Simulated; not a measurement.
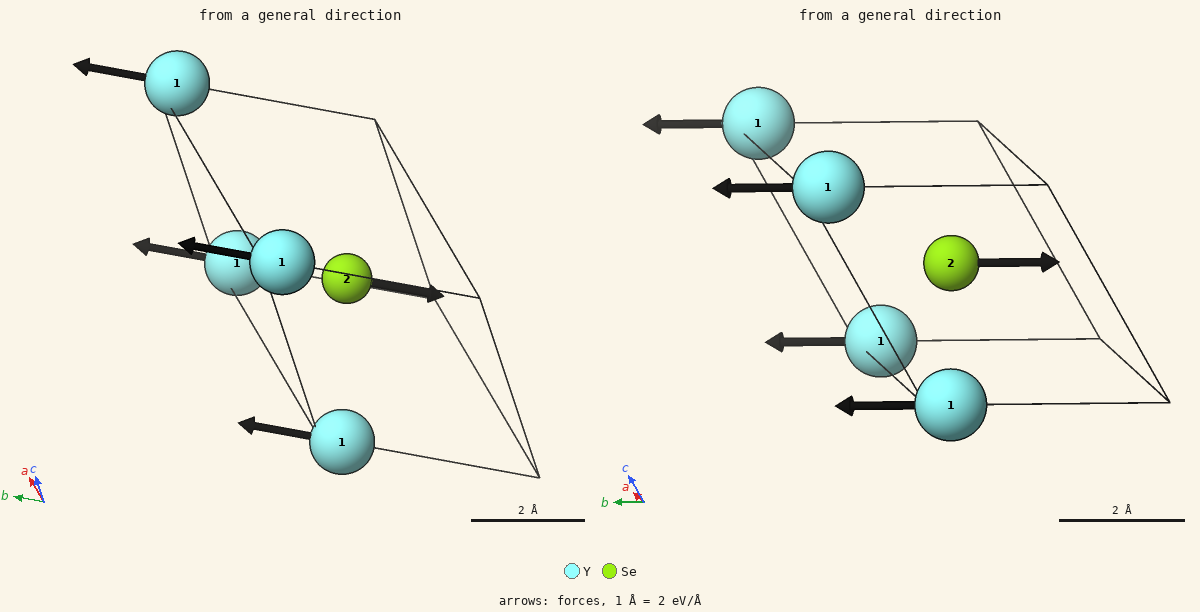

Structure drawing (spheres-only), viewed from two general directions. The frame is the simulation cell; atoms at its boundary are shown with their periodic copies. The arrows are the computed forces on the atoms.

System: YSe. Setup: DFT PBEsol, scalar-relativistic, plane waves, PAW; wavefunction cutoff 420 eV, k-points on a 14×14×14 grid, Gaussian smearing of 0.15 eV, no spin polarisation.

### Is this an equilibrium geometry?

No. The atoms still feel forces of up to about 2.8 eV/Å, far above a usual threshold of 0.01 to 0.03 eV/Å.

### Which atom is furthest from force balance?

Y1 and Se2, about 2.8 eV/Å.

The structure comes from a structure as deposited in the Crystallography Open Database. The cell was then strained or its atoms displaced on purpose. It was run through an electronic-structure code as a DFT input.

The PBEsol single point behind this (2 atoms in its input) needed 43 s of wall time on one thread of AMD EPYC 7R43 (Zen 3), with a peak memory of 0.69 GiB. The host was shared, and the program was a development build.
